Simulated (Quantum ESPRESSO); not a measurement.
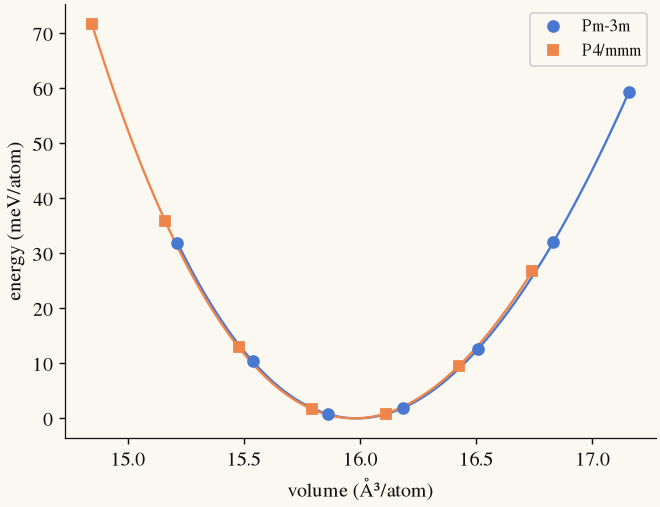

Figure. Energy against volume, with one curve for each structure, for TaRu. Each energy curve has its own zero, so the curves don't rank the structures.

Settings that differ: Pm-3m: k mesh 8×8×8; P4/mmm: k mesh 9×9×8.

The fitted equilibrium volumes, smallest first, are P4/mmm 15.975, Pm-3m 15.986 Å³/atom. The fitted bulk moduli, smallest first, are Pm-3m 251.5, P4/mmm 253.2 GPa.

Calculation (Quantum ESPRESSO 7.5): plane-wave DFT, no spin polarisation; energies at scaled volumes of the given cell, shape and fractions fixed, counted from the fit's minimum, third-order Birch-Murnaghan fit. Level: PBE.

```tsv
setting	value
occupations	Fermi–Dirac
smearing width	0.05 eV
potentials	SSSP 1.3 efficiency PBE
wave cutoff	816.3 eV
density cutoff	5987 eV
```

Time and hardware: of two timed runs behind this (PBE equation of state; inputs of 2 atoms), the shorter took 2.6 min of wall time and the longer 4.1 min, on one thread of Arm Neoverse V2. The hosts were shared, so the times are rough.
